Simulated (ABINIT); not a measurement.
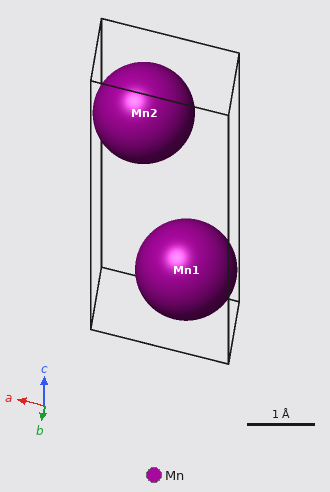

Figure 1. The input geometry (spheres-only view of the cell of the calculation, seen at an oblique angle; atoms are numbered from 1 in the order of the input). An atom can appear more than once, as a periodic image.

# Run report: Mn, geometry relaxation (part 1 of 3)

The run: geometry relaxation of Mn (P6₃/mmc, 2 atoms in the cell). Method and program: Kohn-Sham DFT of a periodic cell, LDA, PseudoDojo NC SR LDA v0.4.1 standard, spin-polarised (ABINIT 10.8.3).

The structure derives from a Materials Project entry.

## Log
```
.Version 10.8.3 of ABINIT
 Symmetries : space group P6_3/m m c (#194); Bravais hP (primitive hexag.)
================================================================================
 Values of the parameters that define the memory need of the present run
     intxc =       0    ionmov =       2      iscf =       7    lmnmax =       6
     lnmax =       6     mgfft =      54  mpssoang =       3    mqgrid =    3001
     natom =       2  nloc_mem =       1    nspden =       2   nspinor =       1
    nsppol =       2      nsym =      24    n1xccc =    2501    ntypat =       1
    occopt =       3   xclevel =       1
       mpw =        2937          nfft =       55296          nkpt =          36
================================================================================
================================================================================

--------------------------------------------------------------------------------
------------- Echo of variables that govern the present computation ------------
--------------------------------------------------------------------------------
 -outvars: echo values of preprocessed input variables --------
            acell      4.6934103000E+00  4.6934103002E+00  7.6084058795E+00 Bohr
              amu      5.49380500E+01
          chkprim           0
      chksymtnons           0
          dilatmx      1.08000000E+00
             ecut      4.80000000E+01 Hartree
           ecutsm      5.00000000E-01 Hartree
           ionmov           2
              ixc           7
         kptrlatt        9    0    0      0    9    0      0    0    5
          kptrlen      3.80420294E+01
            natom           2
            nband          21
            ngfft          32      32      54
             nkpt          36
           nspden           2
           nsppol           2
            nstep          80
             nsym          24
            ntime          50
           ntypat           1
           occopt           3
          optcell           2
           prtden           0
        prtebands           0
           prteig           0
            prtwf           0
            rprim      1.0000000000E+00  0.0000000000E+00  0.0000000000E+00
                      -5.0000000000E-01  8.6602540380E-01  0.0000000000E+00
                       0.0000000000E+00  0.0000000000E+00  1.0000000000E+00
          spgroup         194
           spinat      0.0000000000E+00  0.0000000000E+00  4.0000000000E+00
                       0.0000000000E+00  0.0000000000E+00  4.0000000000E+00
           tolmxf      2.00000000E-05
           tolsym      1.00000000E-06
           tolvrs      1.00000000E-12
           tsmear      1.83747000E-03 Hartree
            typat      1  1
           xangst     -3.3333301440E-11  1.4339335543E+00  1.0065487500E+00
                       1.2418228852E+00  7.1696677713E-01  3.0196462500E+00
            xcart     -6.2990810594E-11  2.7097417003E+00  1.9021014699E+00
                       2.3467051500E+00  1.3548708501E+00  5.7063044096E+00
             xred      3.3333333333E-01  6.6666666667E-01  2.5000000000E-01
                       6.6666666667E-01  3.3333333333E-01  7.5000000000E-01
            znucl       25.00000

================================================================================

 chkinp: Checking input parameters for consistency.

================================================================================
== DATASET  1 ==================================================================

--- !DatasetInfo
iteration_state: {dtset: 1, }
dimensions: {natom: 2, nkpt: 36, mband: 21, nsppol: 2, nspinor: 1, nspden: 2, mpw: 2937, }
cutoff_energies: {ecut:  48.0, pawecutdg:  -1.0, }
electrons: {nelect:   3.00000000E+01, charge:   0.00000000E+00, occopt:   3.00000000E+00, tsmear:   1.83747000E-03, }
meta: {optdriver: 0, ionmov: 2, optcell: 2, iscf: 7, paral_kgb: 0, }
...

 Exchange-correlation functional for the present dataset will be:
  LDA: Perdew-Wang 92 LSD fit to Ceperley-Alder data - ixc=7
  J.P.Perdew and Y.Wang, PRB 45, 13244 (1992)

 Real(R)+Recip(G) space primitive vectors, cartesian coordinates (Bohr,Bohr^-1):
 R(1)=  4.6934103  0.0000000  0.0000000  G(1)=  0.2130647  0.1230130  0.0000000
 R(2)= -2.3467052  4.0646126  0.0000000  G(2)=  0.0000000  0.2460259  0.0000000
 R(3)=  0.0000000  0.0000000  7.6084059  G(3)=  0.0000000  0.0000000  0.1314336
 Unit cell volume ucvol=  1.4514476E+02 bohr^3
 Angles (23,13,12)=  9.00000000E+01  9.00000000E+01  1.20000000E+02 degrees

 getcut: wavevector=  0.0000  0.0000  0.0000  ngfft=  32  32  54
         ecut(hartree)=     55.987   => boxcut(ratio)=   2.02419

--- Pseudopotential description ------------------------------------------------
- pspini: atom type   1  psp file is ./Mn.upf
  25.00000  15.00000  201201                  znucl, zion, pspdat
12 -1012 2 -1 1430                            pspcod,pspxc,lmax,lloc,mmax
     nproj     2     2     2

   9.80182488E+02                                ecore*ucvol(ha*bohr**3)
--------------------------------------------------------------------------------

================================================================================

=== [ionmov= 2] Broyden-Fletcher-Goldfarb-Shanno method (forces)
================================================================================

--- Iteration: ( 1/50) Internal Cycle: (1/1)
--------------------------------------------------------------------------------

---SELF-CONSISTENT-FIELD CONVERGENCE--------------------------------------------

--- !BeginCycle
iteration_state: {dtset: 1, itime: 1, icycle: 1, }
solver: {iscf: 7, nstep: 80, nline: 4, wfoptalg: 0, }
tolerances: {tolvrs: 1.00E-12, }
...

     iter   Etot(hartree)      deltaE(h)  residm     vres2   difmagsph maxmagsph
 ETOT  1  -217.32329988107    -2.173E+02 4.762E-01 3.102E+02 1.836E+00 1.836E+00
 ETOT  2  -217.49507986011    -1.718E-01 5.780E-02 6.645E+02 3.114E-01 1.525E+00
 ETOT  3  -217.59639166314    -1.013E-01 1.205E-02 9.446E+00 4.231E-01 1.102E+00
 ETOT  4  -217.60590674651    -9.515E-03 1.012E-02 2.781E+00 4.766E-01 6.251E-01
 ETOT  5  -217.60855596886    -2.649E-03 4.756E-03 1.049E+00 2.347E-01 3.904E-01
 ETOT  6  -217.61083227409    -2.276E-03 2.312E-03 5.972E-01 3.605E-01 2.992E-02
 ETOT  7  -217.61089420170    -6.193E-05 1.473E-03 1.735E-01 5.372E-02 2.381E-02
 ETOT  8  -217.61091573809    -2.154E-05 6.300E-04 2.827E-02 4.337E-02 1.957E-02
 ETOT  9  -217.61092481669    -9.079E-06 7.635E-04 1.304E-04 2.042E-02 8.586E-04
 ETOT 10  -217.61092476941     4.728E-08 5.589E-04 2.989E-04 7.975E-04 1.656E-03
 ETOT 11  -217.61092484596    -7.655E-08 1.023E-03 9.172E-06 1.806E-03 1.496E-04
 ETOT 12  -217.61092484748    -1.525E-09 5.142E-04 1.064E-08 1.243E-04 2.528E-05
 ETOT 13  -217.61092484749    -9.692E-12 8.977E-04 4.655E-10 2.226E-05 3.021E-06
 ETOT 14  -217.61092484749    -7.105E-13 3.580E-04 3.212E-12 2.752E-06 2.686E-07
 ETOT 15  -217.61092484750    -1.478E-12 5.621E-04 1.495E-13 2.996E-07 3.099E-08

 At SCF step   15       vres2   =  1.50E-13 < tolvrs=  1.00E-12 =>converged.

 Cartesian components of stress tensor (hartree/bohr^3)
  sigma(1 1)=  6.37098423E-04  sigma(3 2)=  0.00000000E+00
  sigma(2 2)=  6.37098417E-04  sigma(3 1)=  0.00000000E+00
  sigma(3 3)=  7.13763171E-04  sigma(2 1)=  1.09638176E-12

--- !ResultsGS
iteration_state: {dtset: 1, itime: 1, icycle: 1, }
comment   : Summary of ground state results
lattice_vectors:
- [  4.6934103,   0.0000000,   0.0000000, ]
- [ -2.3467052,   4.0646126,   0.0000000, ]
- [  0.0000000,   0.0000000,   7.6084059, ]
lattice_lengths: [   4.69341,    4.69341,    7.60841, ]
lattice_angles: [ 90.000,  90.000, 120.000, ] # degrees, (23, 13, 12)
lattice_volume:   1.4514476E+02
convergence: {deltae: -1.478E-12, res2:  1.495E-13, residm:  5.621E-04, diffor: null, }
etotal    :  -2.17610925E+02
entropy   :   0.00000000E+00
fermie    :   5.02658450E-01
cartesian_stress_tensor: # hartree/bohr^3
- [  6.37098423E-04,   1.09638176E-12,   0.00000000E+00, ]
- [  1.09638176E-12,   6.37098417E-04,   0.00000000E+00, ]
- [  0.00000000E+00,   0.00000000E+00,   7.13763171E-04, ]
pressure_GPa:  -1.9496E+01
xred      :
- [  3.3333E-01,   6.6667E-01,   2.5000E-01, Mn]
- [  6.6667E-01,   3.3333E-01,   7.5000E-01, Mn]
cartesian_forces: # hartree/bohr
- [ -8.03190659E-28,  -7.28706539E-28,  -0.00000000E+00, ]
- [  8.03190659E-28,   7.28706539E-28,  -0.00000000E+00, ]
force_length_stats: {min:   1.08449456E-27, max:   1.08449456E-27, mean:   1.08449456E-27, }
...

 Integrated electronic and magnetization densities in atomic spheres:
 ------------------------------------------------------------------------------------------------------------
 Radius=ratsph(iatom), smearing ratsm=  0.0000. Diff(up-dn)=approximate z local magnetic moment.
    Atom    Radius    up_density   dn_density  Total(up+dn)  Diff(up-dn)
    1 Mn   2.00000     6.526966     6.526966     13.053932    -0.000000
    2 Mn   2.00000     6.526966     6.526966     13.053932    -0.000000
 ------------------------------------------------------------------------------------------------------------
  Sum:                13.053932    13.053932     26.107865    -0.000000
 Total magnetization (from the atomic spheres):               -0.000000
 Total magnetization (exact up - dn):                         -0.000000

---OUTPUT-----------------------------------------------------------------------

 Cartesian coordinates (xcart) [bohr]
 -6.29908105936938E-11  2.70974170028836E+00  1.90210146987482E+00
  2.34670514997561E+00  1.35487085014418E+00  5.70630440962446E+00
 Reduced coordinates (xred)
  3.33333333333333E-01  6.66666666666667E-01  2.50000000000000E-01
  6.66666666666667E-01  3.33333333333333E-01  7.50000000000000E-01
 Cartesian forces (fcart) [Ha/bohr]; max,rms= 8.03191E-28 6.26133E-28 (free atoms)
 -8.03190659125780E-28 -7.28706539379877E-28 -0.00000000000000E+00
  8.03190659125780E-28  7.28706539379877E-28 -0.00000000000000E+00
 Gradient of E wrt nuclear positions in reduced coordinates (gred)
  3.76970331241614E-27  1.07705808926175E-27  0.00000000000000E+00
 -3.76970331241614E-27 -1.07705808926175E-27 -0.00000000000000E+00
 Scale of Primitive Cell (acell) [bohr]
  4.69341030001421E+00  4.69341030020319E+00  7.60840587949928E+00
 Real space primitive translations (rprimd) [bohr]
  4.69341030001421E+00  0.00000000000000E+00  0.00000000000000E+00
 -2.34670515010159E+00  4.06461255043254E+00  0.00000000000000E+00
  0.00000000000000E+00  0.00000000000000E+00  7.60840587949928E+00
 Unitary Cell Volume (ucvol) [Bohr^3]=  1.45144755589859E+02
 Angles (23,13,12)= [degrees]
  9.00000000000000E+01  9.00000000000000E+01  1.19999999999554E+02
 Lengths [Bohr]
  4.69341030001421E+00  4.69341030026644E+00  7.60840587949928E+00
 Stress tensor in cartesian coordinates (strten) [Ha/bohr^3]
  6.37098422981812E-04  1.09638176008945E-12  0.00000000000000E+00
  1.09638176008945E-12  6.37098417488900E-04  0.00000000000000E+00
  0.00000000000000E+00  0.00000000000000E+00  7.13763170928208E-04
 Total energy (etotal) [Ha]= -2.17610924847495E+02

--- Iteration: ( 2/50) Internal Cycle: (1/1)
--------------------------------------------------------------------------------

---SELF-CONSISTENT-FIELD CONVERGENCE--------------------------------------------

--- !BeginCycle
iteration_state: {dtset: 1, itime: 2, icycle: 1, }
solver: {iscf: 7, nstep: 80, nline: 4, wfoptalg: 0, }
tolerances: {tolvrs: 1.00E-12, }
...

     iter   Etot(hartree)      deltaE(h)  residm     vres2   difmagsph maxmagsph
 ETOT  1  -217.26439258631    -2.173E+02 3.780E-01 2.817E+03 6.326E-08 6.326E-08
 ETOT  2  -216.98407209215     2.803E-01 7.678E-03 5.012E+03 7.709E-08 1.404E-07
 ETOT  3  -217.61381933546    -6.297E-01 1.088E-02 3.992E-01 5.882E-07 7.286E-07
 ETOT  4  -217.61423738253    -4.180E-04 5.622E-04 3.939E-02 2.898E-07 1.018E-06
 ETOT  5  -217.61424283884    -5.456E-06 2.111E-04 1.316E-02 5.432E-07 4.752E-07
 ETOT  6  -217.61424502101    -2.182E-06 7.240E-05 6.394E-04 7.335E-08 4.018E-07
 ETOT  7  -217.61424510459    -8.358E-08 1.272E-04 6.389E-05 1.276E-07 2.742E-07
 ETOT  8  -217.61424511374    -9.148E-09 5.161E-05 5.549E-07 9.898E-08 1.753E-07
 ETOT  9  -217.61424511381    -7.739E-11 1.050E-04 2.899E-08 5.692E-08 1.183E-07
 ETOT 10  -217.61424511382    -8.470E-12 4.182E-05 1.100E-10 5.436E-08 6.399E-08
 ETOT 11  -217.61424511382     8.527E-13 8.739E-05 3.239E-13 2.268E-08 4.131E-08

 At SCF step   11       vres2   =  3.24E-13 < tolvrs=  1.00E-12 =>converged.

 Cartesian components of stress tensor (hartree/bohr^3)
  sigma(1 1)=  6.87845365E-05  sigma(3 2)=  0.00000000E+00
  sigma(2 2)=  6.87845304E-05  sigma(3 1)=  0.00000000E+00
  sigma(3 3)=  1.14831111E-04  sigma(2 1)=  1.22166154E-12

--- !ResultsGS
iteration_state: {dtset: 1, itime: 2, icycle: 1, }
comment   : Summary of ground state results
lattice_vectors:
- [  4.6037054,   0.0000000,   0.0000000, ]
- [ -2.3018527,   3.9869258,   0.0000000, ]
- [  0.0000000,   0.0000000,   7.4454879, ]
lattice_lengths: [   4.60371,    4.60371,    7.44549, ]
lattice_angles: [ 90.000,  90.000, 120.000, ] # degrees, (23, 13, 12)
lattice_volume:   1.3665919E+02
convergence: {deltae:  8.527E-13, res2:  3.239E-13, residm:  8.739E-05, diffor: null, }
etotal    :  -2.17614245E+02
entropy   :   0.00000000E+00
fermie    :   5.42831457E-01
cartesian_stress_tensor: # hartree/bohr^3
- [  6.87845365E-05,   1.22166154E-12,   0.00000000E+00, ]
- [  1.22166154E-12,   6.87845304E-05,   0.00000000E+00, ]
- [  0.00000000E+00,   0.00000000E+00,   1.14831111E-04, ]
pressure_GPa:  -2.4753E+00
xred      :
- [  3.3333E-01,   6.6667E-01,   2.5000E-01, Mn]
- [  6.6667E-01,   3.3333E-01,   7.5000E-01, Mn]
cartesian_forces: # hartree/bohr
- [  1.16977304E-28,   3.37684391E-28,  -0.00000000E+00, ]
- [ -1.16977304E-28,  -3.37684391E-28,  -0.00000000E+00, ]
force_length_stats: {min:   3.57371568E-28, max:   3.57371568E-28, mean:   3.57371568E-28, }
...

 Integrated electronic and magnetization densities in atomic spheres:
 ------------------------------------------------------------------------------------------------------------
 Radius=ratsph(iatom), smearing ratsm=  0.0000. Diff(up-dn)=approximate z local magnetic moment.
    Atom    Radius    up_density   dn_density  Total(up+dn)  Diff(up-dn)
    1 Mn   2.00000     6.566360     6.566360     13.132721    -0.000000
    2 Mn   2.00000     6.566360     6.566360     13.132721    -0.000000
 ------------------------------------------------------------------------------------------------------------
  Sum:                13.132720    13.132721     26.265441    -0.000000
 Total magnetization (from the atomic spheres):               -0.000000
 Total magnetization (exact up - dn):                         -0.000000
```

The LDA cell relaxation behind this (2 atoms in its input) took 1.9 min (wall time) on 4 MPI ranks of Intel Xeon 6975P-C (Granite Rapids). Command: `mpirun --bind-to none -np 4 abinit run.abi > log 2>&1`. The host was shared with other jobs.
